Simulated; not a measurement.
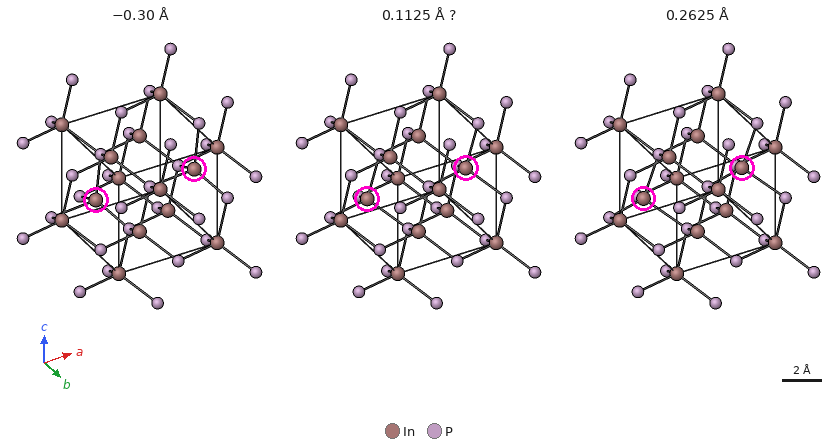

A scan of a crystal of InP (F-43m): an In atom (one in each cell of 8 atoms) is moved towards the nearest copy of atom 2 (In) at 4.214 Å, all else fixed. A ball-and-stick model of the cell of the calculation, seen from a free direction. The ringed atoms are those of the scanned coordinate.

These are results of an electronic-structure code, DFT PBE, scalar-relativistic, plane waves, PAW, not measurements. Set-up: plane-wave cutoff 420 eV; k-point mesh 6 × 6 × 6; occupations gaussian; smearing width 0.05 eV; no spin polarisation. Energies (free energies at the smearing named) are counted from the relaxed crystal.

| displacement (Å) | energy change (meV/cell) |
| --- | --- |
| −0.3000 | 375 |
| −0.1500 | 91 |
| 0.0000 | 0 |
| 0.0375 | 6 |
| 0.0750 | 23 |
| 0.1125 | ? |
| 0.1875 | 143 |
| 0.2250 | 208 |
| 0.2625 | 285 |

One row is withheld. What is its energy?

A straight line between the two neighbours gives 63 meV/cell. A cubic through the four nearest rows (0.0375, 0.0750, 0.1875, 0.2250) gives, with Lagrange weights, (−0.3000)(6) + (1.0000)(23) + (0.5000)(143) + (−0.2000)(208) = 51 meV/cell. The calculation gives 51 meV/cell, so the cubic is right to the digits shown and the straight line 12 meV/cell too high, as the curve bends upwards here.

The whole profile:

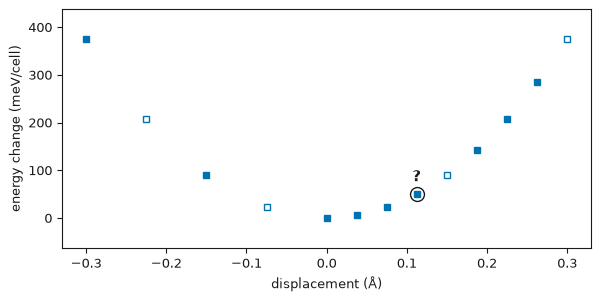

Cost: 9 of the runs behind this (PBE single point; inputs of 8 atoms) took 8.1 to 35 s of wall time each (median 26 s), on one thread of Intel Xeon 6975P-C (Granite Rapids). Launch command: `dft run input.yaml --threads 1 --pin off --max-ram 2560MiB --backend cpu --events-out ev --progress --plain --runs-dir out`. The hosts were shared, and the program was a development build.
